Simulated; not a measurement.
# Band-structure calculation, with input and output: CuBiPbS$_{3}$ (part 2 of 2)

CuBiPbS$_{3}$ (Pnma, 24 atoms in the cell); DFT r2SCAN, scalar-relativistic, plane waves, PAW, no spin polarisation; cutoff 500 eV, 4×10×4 k-mesh, Gaussian smearing of 0.02 eV. The structure derives from an entry of the Crystallography Open Database.

Geometry of the input (Å; fractional positions):
```
11.5339  0.0000  0.0000
0.0000  3.9974  0.0000
0.0000  0.0000  11.1520
Cu 0.2358  0.2500  0.2053
Cu 0.2642  0.7500  0.7053
Cu 0.7358  0.2500  0.2947
Cu 0.7642  0.7500  0.7947
Bi 0.0087  0.2500  0.6824
Bi 0.4913  0.7500  0.1824
Bi 0.5087  0.2500  0.8176
Bi 0.9913  0.7500  0.3176
Pb 0.8269  0.2500  0.0119
Pb 0.6731  0.7500  0.5119
Pb 0.3269  0.2500  0.4881
Pb 0.1731  0.7500  0.9881
S  0.7148  0.2500  0.7027
S  0.7852  0.7500  0.2027
S  0.2148  0.2500  0.7973
S  0.2852  0.7500  0.2973
S  0.0467  0.2500  0.1431
S  0.4533  0.7500  0.6431
S  0.5467  0.2500  0.3569
S  0.9533  0.7500  0.8569
S  0.3792  0.2500  0.0555
S  0.1208  0.7500  0.5555
S  0.8792  0.2500  0.4445
S  0.6208  0.7500  0.9445
```

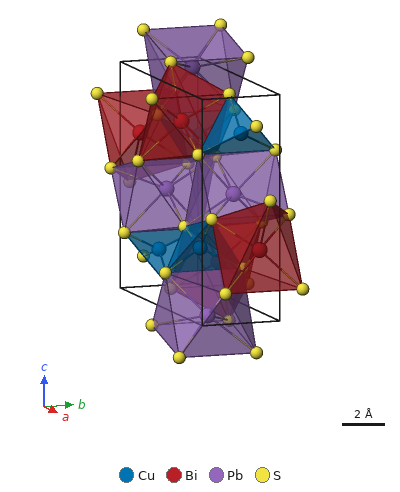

Figure 1. The structure (polyhedral view of the cell of the calculation, seen slightly off an axis; polyhedra are completed across the faces of the cell). An atom can appear more than once, as a periodic image.

## Log, continued
```
  k-point 0: bands = ["-105.7731", "-105.7731", "-105.7731", "-105.7731", "-61.6284", "-61.6284", "-61.6284", "-61.6284", "-61.6279", "-61.6279", "-61.6279", "-61.6279", "-61.6165", "-61.6165", "-61.6165", "-61.6165", "-14.4417", "-14.4410", "-14.4395", "-14.4389", "-14.4212", "-14.4212", "-14.4193", "-14.4193", "-14.4141", "-14.4139", "-14.4121", "-14.4117", "-14.3958", "-14.3957", "-14.3953", "-14.3952", "-14.3939", "-14.3939", "-14.3935", "-14.3930", "-7.9141", "-7.9140", "-7.8934", "-7.8921",
      "-7.8755", "-7.8746", "-7.8686", "-7.8668", "-7.8496", "-7.8495", "-7.8493", "-7.8452", "-7.8436", "-7.8435", "-7.8435", "-7.8434", "-7.8346", "-7.8345", "-7.8249", "-7.8249", "-5.5158", "-5.0381", "-4.9350", "-4.7172", "-4.1399", "-3.9070", "-3.8052", "-3.7711", "-3.4711", "-3.2136", "-3.2048", "-3.0509", "-0.7446", "-0.5998", "-0.5715", "-0.0838", "1.0888", "1.3430", "1.4840", "2.4083", "4.0018", "4.4994", "4.5161", "4.7126",
      "5.1698", "5.3717", "5.4155", "5.5005", "5.5984", "5.6056", "5.6592", "5.7427", "5.7666", "6.1799", "6.1958", "6.2976", "6.3552", "6.4328", "6.4700", "6.4891", "6.5217", "6.5801", "6.5827", "6.6467", "6.6739", "6.9741", "7.0768", "7.0994", "7.2462", "7.2758", "7.3669", "7.4474", "7.6214", "7.6301", "7.7355", "7.9231", "8.0074", "8.1343", "8.1610", "8.1771", "8.1878", "8.3066", "8.5012", "8.6214",
      "8.8252", "8.9811", "9.1000", "9.1259", "9.1532", "9.2821", "9.3390", "9.4038", "9.4786", "9.6133", "9.6140", "9.6149", "10.8292", "11.0865", "11.1219", "11.2708", "11.6852", "11.8165", "11.9432", "11.9604", "12.0188", "12.2537", "12.3656", "12.7182", "12.7667", "12.8138", "12.9549", "13.3953", "13.5199", "13.6438", "13.7840", "13.8570", "13.8598", "14.4515", "14.6307", "14.8965", "14.9316", "15.0398", "15.1685", "15.6065",
      "15.6860", "15.9299", "16.3888", "16.4429", "16.8133", "16.8195", "16.9035", "16.9310", "17.3558", "17.4824", "17.4844", "17.5436", "17.6724", "17.7031", "17.8202", "17.9080", "18.0354", "18.6419", "18.6940", "18.7768", "18.8584", "19.0811", "19.1301", "19.1642", "19.3230", "19.4270", "19.4425", "19.6670", "19.8181", "19.8952", "19.9939", "20.0174"]
  k-point 1: bands = ["-105.7731", "-105.7731", "-105.7731", "-105.7731", "-61.6284", "-61.6284", "-61.6284", "-61.6284", "-61.6279", "-61.6279", "-61.6279", "-61.6279", "-61.6165", "-61.6165", "-61.6165", "-61.6165", "-14.4416", "-14.4412", "-14.4394", "-14.4389", "-14.4212", "-14.4212", "-14.4193", "-14.4193", "-14.4140", "-14.4139", "-14.4121", "-14.4118", "-14.3958", "-14.3957", "-14.3953", "-14.3952", "-14.3939", "-14.3939", "-14.3934", "-14.3931", "-7.9141", "-7.9141", "-7.8933", "-7.8923",
      "-7.8754", "-7.8748", "-7.8683", "-7.8670", "-7.8503", "-7.8496", "-7.8481", "-7.8455", "-7.8436", "-7.8435", "-7.8435", "-7.8434", "-7.8346", "-7.8345", "-7.8249", "-7.8249", "-5.4649", "-5.1261", "-4.9343", "-4.7543", "-4.0102", "-4.0054", "-3.8262", "-3.6443", "-3.3735", "-3.2565", "-3.2337", "-3.1198", "-0.9438", "-0.7618", "-0.3019", "0.0076", "1.0964", "1.2732", "1.6426", "2.3108", "4.0640", "4.3946", "4.4516", "4.6181",
      "5.1531", "5.4039", "5.5121", "5.5267", "5.5752", "5.5857", "5.6139", "5.8234", "5.8973", "6.1932", "6.2167", "6.2362", "6.2734", "6.3220", "6.4628", "6.5248", "6.5564", "6.5571", "6.5594", "6.7471", "6.9238", "7.0021", "7.0572", "7.1550", "7.1981", "7.2447", "7.3436", "7.3726", "7.5357", "7.6323", "7.7260", "7.9474", "8.0159", "8.0910", "8.1402", "8.1848", "8.2772", "8.3316", "8.4725", "8.6361",
      "8.7076", "8.9640", "9.0830", "9.1373", "9.1561", "9.2502", "9.3032", "9.3547", "9.4029", "9.5025", "9.6978", "9.7626", "10.6976", "11.0114", "11.4021", "11.4156", "11.6723", "11.7642", "11.8115", "11.8379", "12.2034", "12.5337", "12.5390", "12.7594", "12.7905", "12.8319", "13.0145", "13.2123", "13.3609", "13.5314", "13.6851", "13.7308", "13.9806", "14.1386", "14.5842", "14.8998", "14.9201", "15.0248", "15.3769", "15.5857",
      "15.8132", "15.9266", "16.3328", "16.4383", "16.9170", "16.9221", "16.9581", "17.0814", "17.3637", "17.4937", "17.5286", "17.6026", "17.7119", "17.8599", "17.9296", "18.0196", "18.0270", "18.1678", "18.4782", "18.7454", "18.7666", "18.8499", "19.1526", "19.2207", "19.3096", "19.3853", "19.4276", "19.5293", "19.6996", "19.7411", "19.7606", "19.8676"]
  k-point 2: bands = ["-105.7731", "-105.7731", "-105.7731", "-105.7731", "-61.6284", "-61.6284", "-61.6284", "-61.6284", "-61.6279", "-61.6279", "-61.6279", "-61.6279", "-61.6165", "-61.6165", "-61.6165", "-61.6165", "-14.4414", "-14.4414", "-14.4391", "-14.4391", "-14.4212", "-14.4212", "-14.4193", "-14.4193", "-14.4140", "-14.4140", "-14.4119", "-14.4119", "-14.3958", "-14.3958", "-14.3953", "-14.3953", "-14.3939", "-14.3939", "-14.3933", "-14.3933", "-7.9141", "-7.9141", "-7.8928", "-7.8928",
      "-7.8751", "-7.8751", "-7.8676", "-7.8676", "-7.8501", "-7.8501", "-7.8466", "-7.8466", "-7.8436", "-7.8436", "-7.8435", "-7.8435", "-7.8346", "-7.8346", "-7.8249", "-7.8249", "-5.3207", "-5.3207", "-4.8493", "-4.8493", "-4.0151", "-4.0151", "-3.6389", "-3.6389", "-3.3046", "-3.3046", "-3.2357", "-3.2357", "-0.9673", "-0.9673", "-0.0328", "-0.0328", "1.1545", "1.1545", "2.0037", "2.0037", "4.2144", "4.2144", "4.4673", "4.4673",
      "5.2808", "5.2808", "5.4821", "5.4821", "5.5562", "5.5562", "5.8879", "5.8879", "5.9894", "5.9894", "6.2202", "6.2202", "6.2963", "6.2963", "6.5305", "6.5305", "6.5322", "6.5322", "6.7434", "6.7434", "7.0306", "7.0306", "7.0376", "7.0376", "7.2208", "7.2208", "7.3148", "7.3148", "7.6304", "7.6304", "7.7675", "7.7675", "8.0425", "8.0425", "8.1791", "8.1791", "8.3909", "8.3909", "8.4724", "8.4724",
      "8.7434", "8.7434", "9.1625", "9.1625", "9.1888", "9.1888", "9.3262", "9.3262", "9.3855", "9.3855", "9.7886", "9.7886", "10.7570", "10.7570", "11.5717", "11.5717", "11.7093", "11.7093", "11.8414", "11.8414", "12.4991", "12.4991", "12.7480", "12.7480", "12.8686", "12.8686", "12.9872", "12.9872", "13.3981", "13.3981", "13.5039", "13.5039", "14.0839", "14.0839", "14.6787", "14.6787", "14.8227", "14.8227", "15.7278", "15.7278",
      "15.8630", "15.8630", "16.5357", "16.5357", "16.6782", "16.6782", "17.3483", "17.3483", "17.5139", "17.5139", "17.5332", "17.5332", "17.6392", "17.6392", "17.9995", "17.9995", "18.2850", "18.2850", "18.5916", "18.5916", "18.7207", "18.7207", "18.8077", "18.8077", "19.1652", "19.1652", "19.4362", "19.4362", "19.6291", "19.6291", "19.8978", "19.8978"]
  k-point 53: bands = ["-105.7731", "-105.7731", "-105.7731", "-105.7731", "-61.6284", "-61.6284", "-61.6284", "-61.6284", "-61.6281", "-61.6281", "-61.6281", "-61.6281", "-61.6165", "-61.6165", "-61.6165", "-61.6165", "-14.4496", "-14.4496", "-14.4496", "-14.4496", "-14.4101", "-14.4101", "-14.4101", "-14.4101", "-14.4064", "-14.4064", "-14.4064", "-14.4064", "-14.3997", "-14.3997", "-14.3997", "-14.3997", "-14.3895", "-14.3895", "-14.3895", "-14.3895", "-7.9257", "-7.9257", "-7.9257", "-7.9257",
      "-7.8738", "-7.8738", "-7.8738", "-7.8738", "-7.8574", "-7.8574", "-7.8574", "-7.8574", "-7.8426", "-7.8426", "-7.8426", "-7.8426", "-7.8100", "-7.8100", "-7.8100", "-7.8100", "-3.8554", "-3.8554", "-3.8554", "-3.8554", "-3.5385", "-3.5385", "-3.5385", "-3.5385", "-3.1136", "-3.1136", "-3.1136", "-3.1136", "-1.2033", "-1.2033", "-1.2033", "-1.2033", "1.1993", "1.1993", "1.1993", "1.1993", "3.8815", "3.8815", "3.8815", "3.8815",
      "4.5266", "4.5266", "4.5266", "4.5266", "5.0062", "5.0062", "5.0062", "5.0062", "5.7553", "5.7553", "5.7553", "5.7553", "5.9681", "5.9681", "5.9681", "5.9681", "6.3704", "6.3704", "6.3704", "6.3704", "6.6743", "6.6743", "6.6743", "6.6743", "7.2211", "7.2211", "7.2211", "7.2211", "7.3721", "7.3721", "7.3721", "7.3721", "8.0041", "8.0041", "8.0041", "8.0041", "8.1051", "8.1051", "8.1051", "8.1051",
      "8.3477", "8.3477", "8.3477", "8.3477", "8.5446", "8.5446", "8.5446", "8.5446", "8.9308", "8.9308", "8.9308", "8.9308", "11.5378", "11.5378", "11.5378", "11.5378", "11.9293", "11.9293", "11.9293", "11.9293", "12.8316", "12.8316", "12.8316", "12.8316", "13.5162", "13.5162", "13.5162", "13.5162", "14.0443", "14.0443", "14.0443", "14.0443", "14.3584", "14.3584", "14.3584", "14.3584", "15.4414", "15.4414", "15.4414", "15.4414",
      "16.4451", "16.4451", "16.4451", "16.4451", "17.1897", "17.1897", "17.1897", "17.1897", "17.8015", "17.8015", "17.8015", "17.8015", "19.1953", "19.1953", "19.1953", "19.1953", "19.7867", "19.7867", "19.7867", "19.7867", "20.2047", "20.2047", "20.2047", "20.2047", "20.4941", "20.4941", "20.4941", "20.4941", "21.0805", "21.0805", "21.0805", "21.0805"]
--- Löwdin populations: 24 sites ---
  site symbol       q [e]
     0     Cu     18.3714
     1     Cu     18.3714
     2     Cu     18.3714
     3     Cu     18.3714
     4     Bi     14.1099
     5     Bi     14.1099
     6     Bi     14.1099
     7     Bi     14.1099
     8     Pb     13.4530
     9     Pb     13.4530
    10     Pb     13.4530
    11     Pb     13.4530
    12      S      6.5840
    13      S      6.5840
    14      S      6.5840
    15      S      6.5840
    16      S      6.5609
    17      S      6.5609
    18      S      6.5609
    19      S      6.5609
    20      S      6.5722
    21      S      6.5722
    22      S      6.5722
    23      S      6.5722
  spilling = 0.005283 (of n_electrons = 264.000000)
```

## File populations.tsv
```
# site	symbol	l	j	q
# orbitals = lowdin
# n_electrons = 264.000000
# spilling = 0.005283
0	Cu	0_3S	-	1.996684
0	Cu	0_4S	-	0.597508
0	Cu	1_3P	-	5.998510
0	Cu	2_3D	-	9.778708
1	Cu	0_3S	-	1.996684
1	Cu	0_4S	-	0.597508
1	Cu	1_3P	-	5.998510
1	Cu	2_3D	-	9.778708
2	Cu	0_3S	-	1.996684
2	Cu	0_4S	-	0.597508
2	Cu	1_3P	-	5.998510
2	Cu	2_3D	-	9.778708
3	Cu	0_3S	-	1.996684
3	Cu	0_4S	-	0.597508
3	Cu	1_3P	-	5.998510
3	Cu	2_3D	-	9.778708
4	Bi	0_6S	-	1.952320
4	Bi	1_6P	-	2.159249
4	Bi	2_5D	-	9.998340
5	Bi	0_6S	-	1.952320
5	Bi	1_6P	-	2.159249
5	Bi	2_5D	-	9.998340
6	Bi	0_6S	-	1.952320
6	Bi	1_6P	-	2.159249
6	Bi	2_5D	-	9.998340
7	Bi	0_6S	-	1.952320
7	Bi	1_6P	-	2.159249
7	Bi	2_5D	-	9.998340
8	Pb	0_6S	-	1.946964
8	Pb	1_6P	-	1.509157
8	Pb	2_5D	-	9.996861
9	Pb	0_6S	-	1.946964
9	Pb	1_6P	-	1.509157
9	Pb	2_5D	-	9.996861
10	Pb	0_6S	-	1.946964
10	Pb	1_6P	-	1.509157
10	Pb	2_5D	-	9.996861
11	Pb	0_6S	-	1.946964
11	Pb	1_6P	-	1.509157
11	Pb	2_5D	-	9.996861
12	S	0_3S	-	1.783807
12	S	1_3P	-	4.800154
13	S	0_3S	-	1.783807
13	S	1_3P	-	4.800154
14	S	0_3S	-	1.783807
14	S	1_3P	-	4.800154
15	S	0_3S	-	1.783807
15	S	1_3P	-	4.800154
16	S	0_3S	-	1.783264
16	S	1_3P	-	4.777604
17	S	0_3S	-	1.783264
17	S	1_3P	-	4.777604
18	S	0_3S	-	1.783264
18	S	1_3P	-	4.777604
19	S	0_3S	-	1.783264
19	S	1_3P	-	4.777604
20	S	0_3S	-	1.815319
20	S	1_3P	-	4.756864
21	S	0_3S	-	1.815319
21	S	1_3P	-	4.756864
22	S	0_3S	-	1.815319
22	S	1_3P	-	4.756864
23	S	0_3S	-	1.815319
23	S	1_3P	-	4.756864
```

## Results in brief

| quantity | value |
| --- | --- |
| outcome | converged |
| space group (tolerance 0.01 Å) | Pnma (62) |
| electrons treated | 264 |
| free energy | −134733.1019 eV |
| Fermi energy | 10.161 eV |
| gap on the k-point mesh | 0.74 eV |
| gap on the band path | 0.68 eV |
| pressure | 2.55 GPa |
| largest force (length of the vector) | 0.102 eV/Å |
| hardware | 8 threads of Intel Xeon @ 2.50GHz (Skylake/Cascade Lake), 189 GiB of memory available, shared host |
| wall time | 10 min (CPU time 80 min) |
| peak memory | 12 GiB |

Spin–orbit coupling is left out, which matters for Bi and Pb.
